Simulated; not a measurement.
Read the following structure.

```
In Ga As
1.0
     4.16338    0.00000    0.00000
    -2.08169    3.60559    0.00000
     0.00000    0.00000   20.48012
In Ga As
3 3 6
Cartesian
  0.0000 2.4037 0.8646
  0.0000 0.0000 7.6913
  2.0817 1.2019 14.5180
  2.0817 1.2019 4.2703
  0.0000 2.4037 11.0970
  0.0000 0.0000 17.9237
  2.0817 1.2019 6.7176
  0.0000 2.4037 3.5076
  0.0000 2.4037 13.5443
  0.0000 0.0000 10.3343
  0.0000 0.0000 20.3710
  2.0817 1.2019 17.1610
```

**Characterise the structure given above.**

Its composition is InGaAs$_{2}$. Its lattice is rhombohedral (trigonal R), its space group R3m (No. 160). Atoms per cell: 12 (3 In, 3 Ga, 6 As). The polyhedra are GaAs4 tetrahedra and InAs4 tetrahedra; they share corners. Each In atom has four As in a tetrahedral arrangement at 2.59 to 2.64 Å around it. Ga is coordinated by four As in a tetrahedral arrangement at 2.45 to 2.52 Å. As takes two kinds of site: 3a with three In and one Ga in a tetrahedral arrangement (2.59 Å to In, 2.45 Å to Ga); 3a with three Ga and one In in a tetrahedral arrangement (2.52 Å to Ga, 2.64 Å to In). The bonds build a three-dimensional framework.

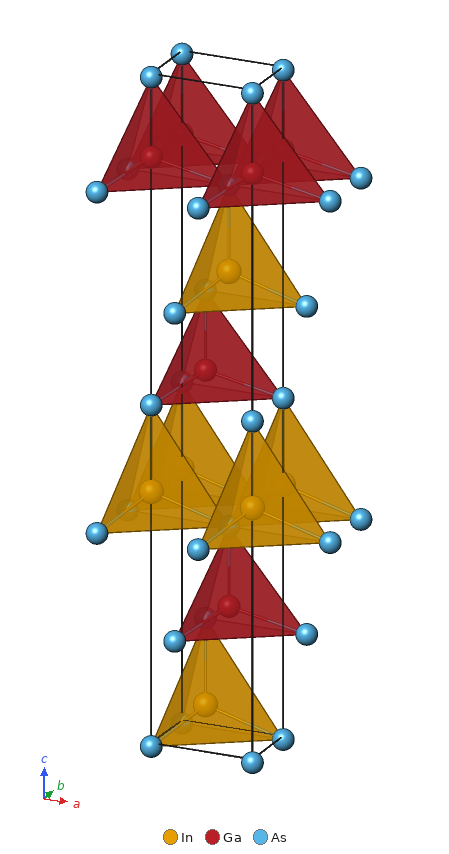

The image is a polyhedral drawing of a crystal, viewed slightly off an axis. The conventional unit cell is drawn as a box. Some atoms of the next cells are drawn as well.

The cell started as a structure listed in the Materials Project. The picture shows the end point of a geometry optimisation with DFT r2SCAN, scalar-relativistic, plane waves, PAW.

A run of the r2SCAN cell relaxation behind this (4 atoms in its input) took 2.7 min on one thread of Intel Xeon 6975P-C (Granite Rapids), with a peak memory of 1.1 GiB. Launch command: `dft run input.yaml --threads 1 --pin off --max-ram 2560MiB --backend cpu --events-out ev --progress --plain --runs-dir out`. The host was shared, and the program was a development build.
